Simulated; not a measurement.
Ta₈BN₈ (cell with a defect)

```
CELL_PARAMETERS angstrom
0.00000 0.00000 5.79554
-2.95018 -5.10987 0.00000
5.90037 0.00000 0.00000
ATOMIC_POSITIONS crystal
Ta 0.23634 0.16565 0.83445
Ta 0.74588 0.17552 0.82460
Ta 0.22712 0.17110 0.34726
Ta 0.73928 0.18104 0.33878
Ta 0.22712 0.65285 0.82903
Ta 0.73928 0.66134 0.81907
Ta 0.23490 0.66640 0.33372
Ta 0.73286 0.67059 0.32952
N 0.98524 0.00108 0.49661
N 0.48266 0.00527 0.51901
N 0.98920 0.99940 0.00070
N 0.51999 0.03337 0.96684
N 0.98226 0.51123 0.48888
N 0.48268 0.49849 0.50164
N 0.98524 0.50351 0.99903
N 0.48264 0.48110 0.99484
B 0.48445 0.89955 0.10056
```

Computed without spin polarisation.

All numbers below come from DFT PBE, scalar-relativistic, plane waves, PAW.

> What can the converged valence pseudo-density and electron localisation function tell about the bonding?

B–N (1.38 Å): the density is about 2 e/Å³ at the midpoint; the ELF peaks at about 0.90 between the atoms.
Ta–N (1.96 Å): ρ is about 1 e/Å³ halfway; the ELF peaks at about 0.85 in the valence shell of N, 0.6 Å from its nucleus, and drops to about 0.25 between the two atoms: no shared electron pair shows on this line.
Ta–Ta (2.84 Å): the density is about 0.31 e/Å³ at the midpoint; the ELF is about 0.25 at the midpoint (no shared electron pair shows on this line).
Ta–N (2.13 Å): ρ at the midpoint is about 0.67 e/Å³; the ELF peaks at about 0.85 in the valence shell of N, 0.7 Å from its nucleus, and is about 0.20 at the midpoint; no shared electron pair shows on this line.
The ELF has a maximum of about 0.80 in the space between the atoms, on no atom or two-centre bond.

> Does the calculation give a band gap?

It has no gap at the Fermi level in this calculation.

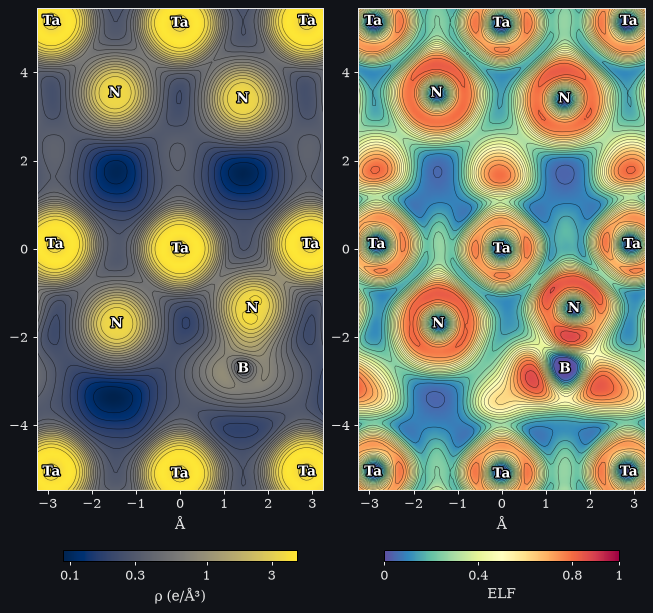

Computed valence pseudo-density and electron localisation function on the (011) plane of the calculation cell, in this order. 

Time and hardware: the PBE relaxation behind this (17 atoms in its input) took 6.4 min of wall time on 4 threads of virtual AMD Turin (Zen 5), with a peak memory of 1.1 GiB. The command was `dft run input.yaml --threads 4 --pin off --max-ram 10240MiB --backend cpu --events-out ev --progress --plain --runs-dir out`. The host was shared, so the time is rough. The program was a development build.
